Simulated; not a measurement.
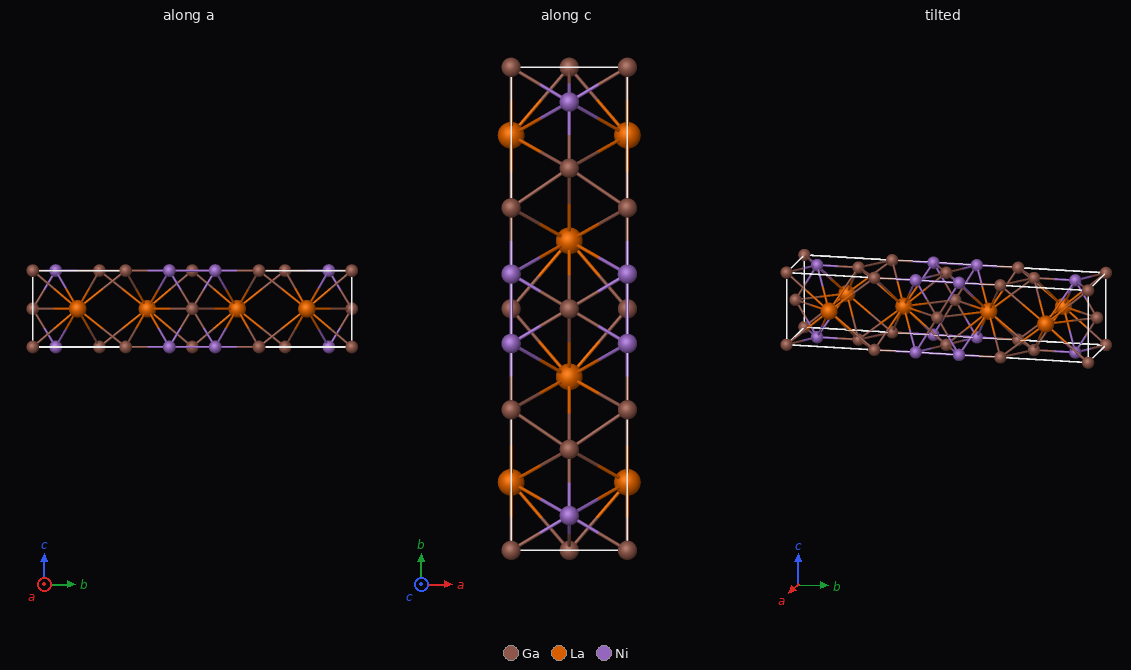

The image is a ball-and-stick drawing of a crystal, viewed along the a axis, along the c axis and slightly off an axis. The lines enclose the conventional unit cell; boundary atoms appear with their images.

Cell constants: a = 4.27 Å, b = 17.74 Å, c = 4.25 Å, α = 90.00°, β = 90.00°, γ = 90.00°.

> Read off the composition.

LaGa₂Ni. The cell holds 4 La, 8 Ga, 4 Ni, counting shared atoms by their share.

> What kind of lattice is this?

Base-centred orthorhombic.

> To which atoms is each La bonded?

Ten Ga and four Ni (about 3.2 to 3.4 Å to Ga, 3.2 Å to Ni).

Its origin is a structure listed in the Materials Project. Earlier steps of the study, as a rule a relaxation of our own, may have changed the cell and positions, so they can lie some per cent off the listed ones. It was run through an electronic-structure code as a DFT input.

The PBE single point behind this (16 atoms in its input) needed 8.3 s (wall time) on 8 threads of Arm Neoverse V2, with a peak memory of 2.2 GiB. The host was shared with other jobs. The program was a development build.
